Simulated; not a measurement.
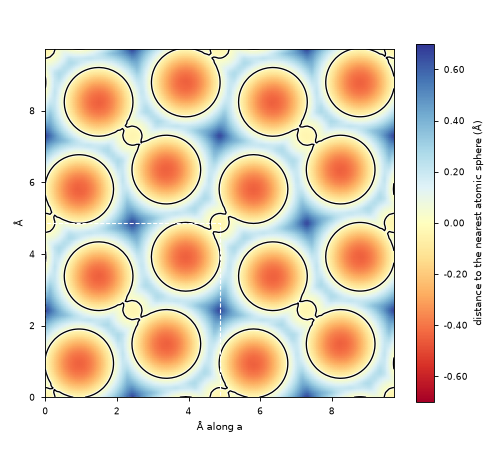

Map of the distance to the nearest atomic sphere in ZrO$_{2}$ (P4_2/mnm, No. 136), computed on the section z = 0.250 (parallel to a and b; the dashed line is one cell). The black line marks the spheres' surfaces; positive values are empty space; unlabelled circles belong to atoms above or below the section.

The atoms' radii are Shannon crystal radii (six-coordinate where tabulated): Zr 0.86 Å, O 1.26 Å.

The cell is taken from the input geometry of an electronic-structure calculation (not necessarily at equilibrium).

Space group P4_2/mnm (No. 136). a = 4.868 Å, b = 4.868 Å, c = 3.257 Å, α = 90.00°, β = 90.00°, γ = 90.00°
```json
{"atom": "Zr", "site": "2a", "symmetry": "m.mm", "x": "0.0000", "y": "0.0000", "z": "0.0000"}
{"atom": "O", "site": "4g", "symmetry": "m.2m", "x": "0.6942", "y": "0.3058", "z": "0.0000"}
```

Question: Where is the largest hole in this section, and how large is it?

Answer: At 0.000, 0.500, 0.250 (fractional), where the distance reaches 0.68 Å; it is enclosed by 4 O in a tetrahedral arrangement. It is the largest hole of the crystal.

Question: How much of the crystal lies outside the spheres?

Answer: About 50 % of the cell's volume, and 49 % of this section's area.

Question: What can pass through?

Answer: The largest sphere that fits anywhere has a diameter of 1.36 Å; the largest that can travel through the crystal, about 1.2 Å.

Run time: the PBE single point behind this (6 atoms in its input) took 4.1 s of wall time on 4 threads of Arm Neoverse N1, with a peak memory of 0.42 GiB. Command: `dft run input.yaml --threads 4 --pin off --max-ram 4608MiB --backend cpu --events-out ev --progress --plain --runs-dir out`. The host was shared with other jobs. The program was a development build.
